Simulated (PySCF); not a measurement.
## Charges calculation, with input and output: SnS$_{2}$

The run: charges calculation of SnS$_{2}$ (3 atoms in the cell). Method and program: Kohn-Sham DFT of a periodic cell in Gaussian orbitals, r2SCAN0, DZVP-MOLOPT-HYB/GTH-HYB (UZH), no spin polarisation (PySCF 2.14.0).

The structure derives from an entry of the Crystallography Open Database.

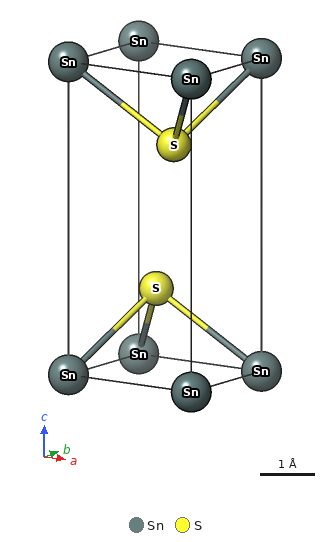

**Figure 1.** The input geometry (ball-and-stick view of the cell of the calculation, seen slightly off an axis). Near neighbours in the crystal (not all of them lie inside the picture): Sn has 6 S at 2.56 Å; S has 3 Sn at 2.56 Å.

Results in brief

```tsv
quantity	value
outcome	converged
space group (tolerance 0.01 Å)	P-3m1 (164)
electrons treated	16
free energy	−651.3956 eV
total energy	−651.3956 eV
Fermi energy	3.962 eV
gap on the k-point mesh	3.43 eV
hardware	4 threads of Intel Xeon @ 2.50GHz (Skylake/Cascade Lake), 189 GiB of memory available, shared host
wall time	21 s (CPU time 65 s)
peak memory	0.33 GiB
```

Points of doubt noted for this run: coarse mesh. The k-point mesh may be coarse for a cell of this size, so the results may not be converged.

Input
```python
import json
import numpy as np
from pyscf.pbc import gto, scf, dft, df
from pyscf.pbc.tools import pyscf_ase
from ase import Atoms

atoms = Atoms(['Sn', 'S', 'S'],
              cell=[[3.639, 0.0, 0.0], [-1.8195, 3.1514664444, 0.0], [0.0, 0.0, 5.868]],
              scaled_positions=[[0.0, 0.0, 0.0], [0.6666666667, 0.3333333333, 0.75], [0.3333333333, 0.6666666667, 0.25]],
              pbc=True)
cell = pyscf_ase.cell_from_ase(atoms)
cell.basis = {'S': 'DZVP-MOLOPT-HYB-GTH-q6', 'Sn': 'DZVP-MOLOPT-HYB-GTH-q4'}
cell.pseudo = {'S': 'GTH-HYB-q6', 'Sn': 'GTH-HYB-q4'}
cell.ke_cutoff = 40  # hartree
cell.exp_to_discard = 0.05
cell.precision = 1e-08
cell.max_memory = 5040  # MB
cell.verbose = 4
cell.build()

res = {}
kpts = cell.make_kpts([2, 2, 1])
mf = dft.KRKS(cell, kpts, xc='HYB_MGGA_XC_R2SCAN0', exxdiv='ewald')
mf = mf.density_fit()
mf.with_df._cderi = 'cderi.h5'  # three-centre integrals saved by an earlier run on this cell, basis and mesh
mf.grids = dft.gen_grid.UniformGrids(cell)
mf.conv_tol = 1e-07
mf.max_cycle = 60

mf.kernel()
res.update(converged=bool(mf.converged), e_tot=mf.e_tot, nelec=cell.nelectron, nao=cell.nao, mesh=list(map(int, cell.mesh)), a=cell.lattice_vectors().tolist(), coords=cell.atom_coords().tolist(),
           mo_energy=[np.real(x).tolist() for x in mf.mo_energy], mo_occ=[np.real(x).tolist() for x in mf.mo_occ])
res.update(kpts=cell.get_scaled_kpts(kpts).tolist())
res['parts'] = {k: float(np.real(v)) for k, v in mf.scf_summary.items() if np.isscalar(v)}
json.dump(res, open('results.json', 'w'))
if not mf.converged:
    raise SystemExit('SCF not converged')

print('levels (eV)')
for i, kp in enumerate(res['kpts'][:40]):
    print('k %7.4f %7.4f %7.4f  ' % tuple(kp), ' '.join('%.3f' % (x * 27.211386) for x in res['mo_energy'][i][:13]))

# Mulliken populations
dm, s = np.asarray(mf.make_rdm1()), np.asarray(mf.get_ovlp())
sites = cell.aoslice_by_atom()[:, 2:]
tot = np.einsum('kij,kji->i', dm, s).real / len(kpts)
res['mulliken'] = [cell.atom_charge(i) - tot[a0:a1].sum() for i, (a0, a1) in enumerate(sites)]
print('Mulliken charges', np.round(res['mulliken'], 5))
res['meta_lowdin'] = mf.mulliken_meta()[1].tolist()
res['done'] = True
json.dump(res, open('results.json', 'w'))
```

Launched with:
```bash
OMP_NUM_THREADS=4 python -u run.py > log
```

Output
```
Discarded 0 diffused primitive functions, 0 contracted functions

PySCF version 2.14.0

[INPUT] verbose = 4
[INPUT] num. atoms = 3
[INPUT] num. electrons = 16
[INPUT] charge = 0
[INPUT] spin (= nelec alpha-beta = 2S) = 0
[INPUT] symmetry False subgroup None
[INPUT] Mole.unit = angstrom
[INPUT] Symbol           X                Y                Z      unit          X                Y                Z       unit  Magmom
[INPUT]  1 Sn     0.000000000000   0.000000000000   0.000000000000 AA    0.000000000000   0.000000000000   0.000000000000 Bohr   0.0
[INPUT]  2 S      1.819500000182   1.050488814695   4.401000000000 AA    3.438356683990   1.985136156692   8.316684674211 Bohr   0.0
[INPUT]  3 S     -0.000000000182   2.100977629705   1.467000000000 AA   -0.000000000344   3.970272313980   2.772228224737 Bohr   0.0

nuclear repulsion = -22.3862482097251
number of shells = 9
number of NR pGTOs = 108
number of NR cGTOs = 39
basis = {'S': 'DZVP-MOLOPT-HYB-GTH-q6', 'Sn': 'DZVP-MOLOPT-HYB-GTH-q4'}
ecp = {}
lattice vectors  a1 [6.876713367, 0.000000000, 0.000000000]
                 a2 [-3.438356684, 5.955408471, 0.000000000]
                 a3 [0.000000000, 0.000000000, 11.088912899]
dimension = 3
low_dim_ft_type = None
Cell volume = 454.131
exp_to_discard = 0.05
rcut = 31.876220693221004 (nimgs = [6 6 3])
precision = 1e-08
pseudo = {'S': 'GTH-HYB-q6', 'Sn': 'GTH-HYB-q4'}
ke_cutoff = 40
    = [21 21 33] mesh (14553 PWs)

******** <class 'pyscf.pbc.dft.krks.KRKS'> ********
method = KRKS
initial guess = minao
damping factor = 0
level_shift factor = 0
DIIS = <class 'pyscf.scf.diis.CDIIS'>
diis_start_cycle = 1
diis_space = 8
diis_damp = 0
SCF conv_tol = 1e-07
SCF conv_tol_grad = None
SCF max_cycles = 60
direct_scf = True
direct_scf_tol = 1e-13

******** PBC SCF flags ********
N kpts = 4
Exchange divergence treatment (exxdiv) = ewald
    madelung (= occupied orbital energy shift) = 0.23292285853421538
    Total energy shift due to Ewald probe charge = -1/2 * Nelec*madelung = -1.86338286827
DF object = <pyscf.pbc.df.df.GDF object>
XC functionals = HYB_MGGA_XC_R2SCAN0
small_rho_cutoff = 0
Uniform grid, mesh = [21 21 33]
Set gradient conv threshold to 0.000316228

******** <class 'pyscf.pbc.df.rsdf_builder._RSNucBuilder'> ********
mesh = [11 11 17] (2057 PWs)
ke_cutoff = 10.273815697847445
omega = 0.40634636510965955
exclude_d_aux = False
exclude_dd_block = True
j2c_eig_always = False
has_long_range = True
nelec by numeric integration = 15.99999999999963
init E= -24.0923001844969
  HOMO = 0.1723150875  LUMO = 0.250225822649  gap/eV = 2.12006
nelec by numeric integration = 15.999999999924675
cycle= 1 E= -23.9351408729374  delta_E= 0.157  |g|= 0.162  |ddm|= 5.51
  HOMO = 0.149679696184  LUMO = 0.267578029669  gap/eV = 3.20818
nelec by numeric integration = 15.99999999991744
cycle= 2 E= -23.9343706237384  delta_E= 0.00077  |g|= 0.212  |ddm|= 0.692
  HOMO = 0.145187986984  LUMO = 0.271581411757  gap/eV = 3.43934
nelec by numeric integration = 15.999999999922665
cycle= 3 E= -23.9382920911841  delta_E= -0.00392  |g|= 0.0246  |ddm|= 0.374
  HOMO = 0.145305177138  LUMO = 0.271598420125  gap/eV = 3.43661
nelec by numeric integration = 15.999999999922426
cycle= 4 E= -23.9383448382832  delta_E= -5.27e-05  |g|= 0.00505  |ddm|= 0.0452
  HOMO = 0.145669251349  LUMO = 0.27181632234  gap/eV = 3.43264
nelec by numeric integration = 15.999999999922606
cycle= 5 E= -23.9383478603635  delta_E= -3.02e-06  |g|= 0.00126  |ddm|= 0.0152
  HOMO = 0.145612175473  LUMO = 0.271785743417  gap/eV = 3.43336
nelec by numeric integration = 15.999999999922602
cycle= 6 E= -23.938347992465  delta_E= -1.32e-07  |g|= 0.000911  |ddm|= 0.00533
  HOMO = 0.145606287469  LUMO = 0.271775441913  gap/eV = 3.43324
nelec by numeric integration = 15.999999999922595
cycle= 7 E= -23.9383480769283  delta_E= -8.45e-08  |g|= 7.3e-05  |ddm|= 0.00192
  HOMO = 0.145607085505  LUMO = 0.271776957467  gap/eV = 3.43326
```

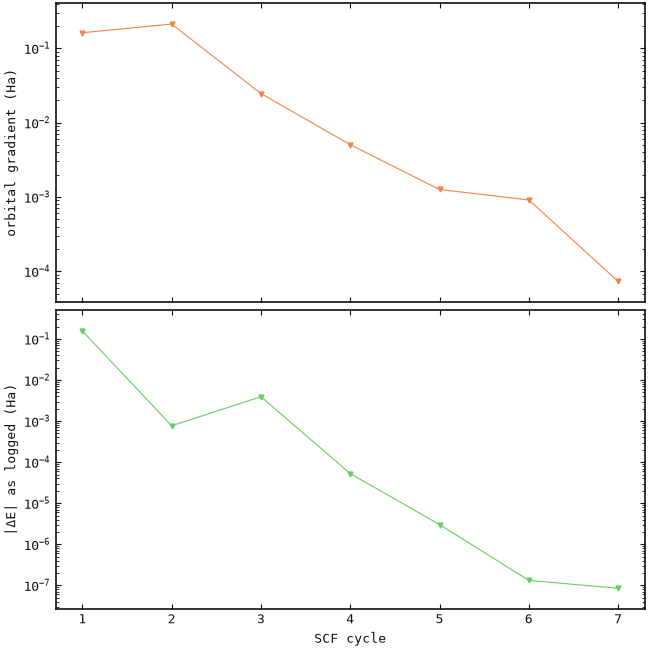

**Figure 2.** Convergence of the self-consistent field: orbital gradient and size of the energy change against the SCF cycle. The residual falls almost steadily, with no more than small rises.

```
nelec by numeric integration = 15.9999999999226
Extra cycle  E= -23.9383480788549  delta_E= -1.93e-09  |g|= 5.2e-05  |ddm|= 0.000653
converged SCF energy = -23.9383480788549
levels (eV)
k  0.0000  0.0000  0.0000   -11.865 -9.441 -2.515 3.055 3.055 3.237 3.237 3.962 7.762 9.885 11.469 11.469 16.291
k  0.0000  0.5000  0.0000   -9.665 -9.045 -3.877 -1.111 0.771 0.846 2.648 3.367 7.395 10.684 12.318 12.989 14.198
k  0.5000 -0.0000  0.0000   -9.665 -9.045 -3.877 -1.111 0.771 0.846 2.648 3.367 7.395 10.684 12.318 12.989 14.198
k  0.5000  0.5000  0.0000   -9.665 -9.045 -3.877 -1.111 0.771 0.846 2.648 3.367 7.395 10.684 12.318 12.989 14.198
Mulliken charges [ 0.85555 -0.42775 -0.42779]
 ** Mulliken pop on meta-lowdin orthogonal AOs **
 ** Mulliken pop  **
pop of  0 Sn 5s           1.18572
pop of  0 Sn 6s           0.00241
pop of  0 Sn 5px          0.35929
pop of  0 Sn 5py          0.35929
pop of  0 Sn 5pz          0.14658
pop of  0 Sn 6px          0.08194
pop of  0 Sn 6py          0.08194
pop of  0 Sn 6pz          0.07252
pop of  0 Sn 5dxy         0.01079
pop of  0 Sn 5dyz         0.00953
pop of  0 Sn 5dz^2        0.01064
pop of  0 Sn 5dxz         0.01064
pop of  0 Sn 5dx2-y2      0.00953
pop of  1 S 3s            1.73436
pop of  1 S 4s            0.00466
pop of  1 S 3px           1.68668
pop of  1 S 3py           1.68668
pop of  1 S 3pz           1.59813
pop of  1 S 4px           0.02114
pop of  1 S 4py           0.02114
pop of  1 S 4pz           0.02492
pop of  1 S 3dxy          0.00519
pop of  1 S 3dyz          0.01867
pop of  1 S 3dz^2         0.00416
pop of  1 S 3dxz          0.01867
pop of  1 S 3dx2-y2       0.00519
pop of  2 S 3s            1.73436
pop of  2 S 4s            0.00466
pop of  2 S 3px           1.68669
pop of  2 S 3py           1.68669
pop of  2 S 3pz           1.59812
pop of  2 S 4px           0.02114
pop of  2 S 4py           0.02114
pop of  2 S 4pz           0.02491
pop of  2 S 3dxy          0.00519
pop of  2 S 3dyz          0.01867
pop of  2 S 3dz^2         0.00416
pop of  2 S 3dxz          0.01867
pop of  2 S 3dx2-y2       0.00519
 ** Mulliken atomic charges  **
charge of    0Sn =      1.65919
charge of    1S =     -0.82958
charge of    2S =     -0.82960
```
